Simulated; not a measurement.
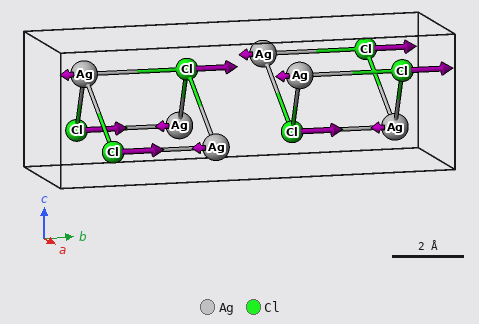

Lattice vibrations of solid AgCl, space group Cmcm (No. 63), at the zone centre of a doubled cell. The levels lie at 31i, 30i, 24, 31, 32, 35, 42, 44, 44 (×2), 110, 120, 124, 124, 127, 138, 140 (×2), 145, 150, 158 cm⁻¹. One mode is drawn. The purple arrows are the displacements of the atoms (eigenvector over the root of the mass), of arbitrary overall length and sign. A ball-and-stick model of the conventional cell, seen slightly off an axis. Lengths and directions refer to the drawn axes.

Computed with DFT PBE, scalar-relativistic, plane waves, PAW. (plane-wave cutoff 420 eV; k-point mesh 10 × 10 × 4; occupations gaussian; smearing width 0.05 eV; no spin polarisation)

Frequencies are those without the non-analytic (LO–TO) term.

### Which of these frequencies is the drawn mode's?

The level at 31i cm⁻¹. This is a non-degenerate mode, the lowest level (the three translations aside). The Cl sublattice moves against the Ag sublattice, along b; the kinetic energy is shared as Cl 75 %, Ag 25 %. It repeats in both halves of the doubled cell: it is a zone-centre mode of the crystal. The frequency is imaginary, so the structure is unstable against this distortion. Freezing in the drawn pattern lowers the space group from Cmcm to Amm2 (No. 38).

Cost: the PBE phonon run behind this took 6.2 min of wall time on 2 threads of Arm Neoverse V2, with a peak memory of 1.4 GiB. The command was `dft run input.yaml --threads 2 --pin off --max-ram 5120MiB --backend cpu --events-out ev --progress --plain --runs-dir out`. The host was shared, so the time is rough. The program was a development build.
